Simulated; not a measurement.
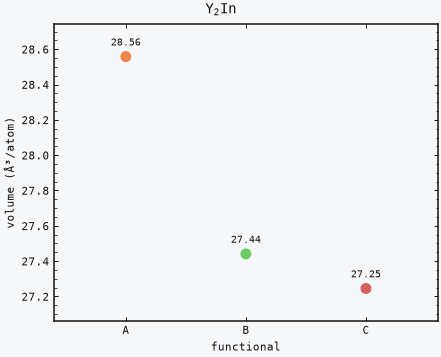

The picture above shows the volume by functional for Y₂In, space group P6_3/mmc (No. 194). The labels are replaced by letters. In alphabetical order the cases are: PBE; PBE+D3(BJ); PBEsol.

Cell as given: a = 5.370 Å, b = 5.370 Å, c = 6.790 Å, α = 90.00°, β = 90.00°, γ = 120.00°; 6 atoms.

How it was computed, with an electronic-structure code: volume and cell lengths of one structure relaxed by several density functionals; plane waves with PAW datasets, Γ-centred k mesh. All runs: no spin polarisation.

- occupations: Gaussian
- smearing width: 0.1 eV

The space group named is that of the starting cell.

**Which letter stands for which functional?**

A: PBE (28.6 Å³/atom); B: PBE+D3(BJ) (27.4 Å³/atom); C: PBEsol (27.2 Å³/atom).

Time and hardware: 3 of the runs behind this (inputs of 6 atoms) took 81 to 90 s of wall time each, on one thread of Intel Xeon Platinum 8375C (Ice Lake), where recorded. Some hosts were shared with other jobs. The program was a development build.
